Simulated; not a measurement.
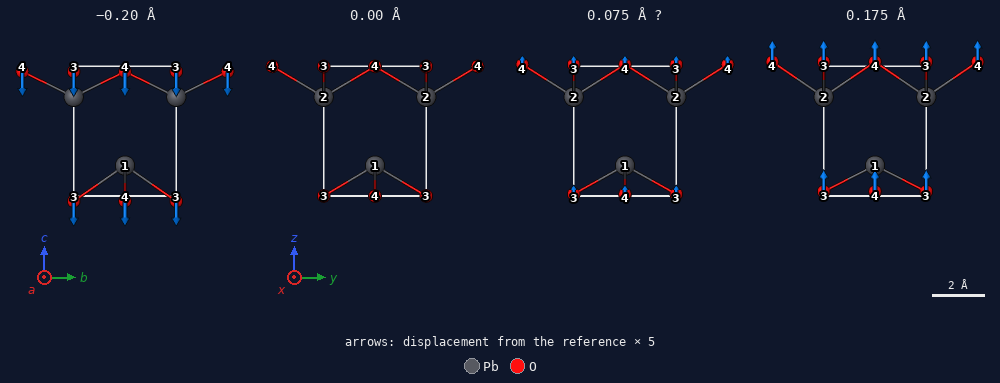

A scan of a crystal of PbO (P4/nmm): the whole O sublattice is shifted rigidly, along Cartesian [0 0 1], all else fixed. The picture is a ball-and-stick view of the cell of the calculation, repeated 2 × 1 × 1 with one cell outlined, seen along the a axis. Blue arrows: displacements from the reference.

The calculation used an electronic-structure code, DFT LDA, scalar-relativistic, plane waves, PAW. (plane-wave cutoff 420 eV; k-point mesh 8 × 8 × 6; occupations gaussian; smearing width 0.05 eV; no spin polarisation). Energies (free energies at the smearing named) are counted from the cell as listed in its source, which wasn't relaxed.

| displacement (Å) | ΔE (meV/cell) |
| --- | --- |
| −0.200 | 326 |
| −0.100 | 83 |
| 0.000 | 0 |
| 0.025 | 5 |
| 0.050 | 21 |
| 0.075 | ? |
| 0.125 | 129 |
| 0.150 | 185 |
| 0.175 | 251 |

Estimate the missing energy from the other rows, and compare with the calculation.

A straight line between the two neighbours gives 57 meV/cell. A cubic through the four nearest rows (0.025, 0.050, 0.125, 0.150) gives, with Lagrange weights, (−0.3000)(5) + (1.0000)(21) + (0.5000)(129) + (−0.2000)(185) = 47 meV/cell. The calculation gives 47 meV/cell, so the cubic is right to the digits shown and the straight line 10 meV/cell too high, as the curve bends upwards here.

The whole profile:

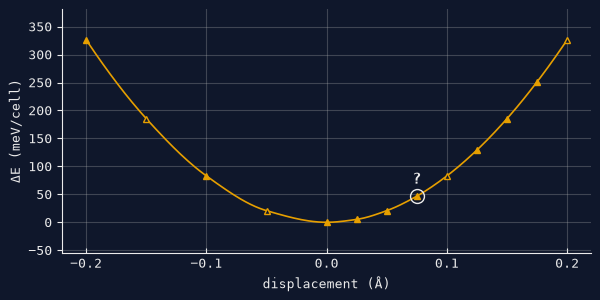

Time and hardware: 9 of the runs behind this (LDA single point; inputs of 4 atoms) took 6.3 to 11 s of wall time each (median 11 s), on one thread (processor not recorded). The program was a development build.
